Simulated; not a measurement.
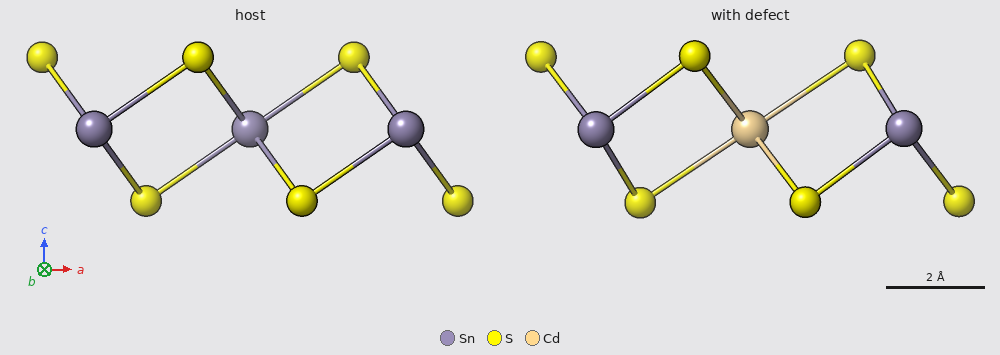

Left: perfect SnS2. Right: the same region with one point defect, after relaxing the atoms in a supercell of 48 sites. A ball-and-stick model of the atoms within 4.6 Å of one point, in a slice 5.0 Å thick across the line of sight, seen along the b axis.

These are results of DFT PBE, scalar-relativistic, plane waves, PAW, not measurements. Set-up: plane-wave cutoff 420 eV; k-point mesh 2 × 2 × 2; occupations gaussian; smearing width 0.01 eV; mesh shifted by (0.5, 0.5, 0.5); no spin polarisation. The cell is small and the k-mesh coarse, so the numbers are rough. A uniform background neutralises the charged cell. The axes drawn are those of the host's conventional cell.

**Which defect is it?**

A tin atom is replaced by cadmium.

The charge state of the cell is −2.

**How does the lattice respond?**

In the host the Sn atom has 6 S at 2.60 Å; the Cd atom ends with 6 S at 2.72 Å. Of the host's atoms, a sulfur atom moves furthest from its site, by 0.13 Å.

Wall time of the runs with 48 atoms in the input, where recorded: PBE single point, 53 s on 4 threads of Arm Neoverse V1; PBE relaxation, 3.3 min on 4 threads of Arm Neoverse V2. This isn't a like-for-like benchmark. The machines were shared, and the program was a development build.
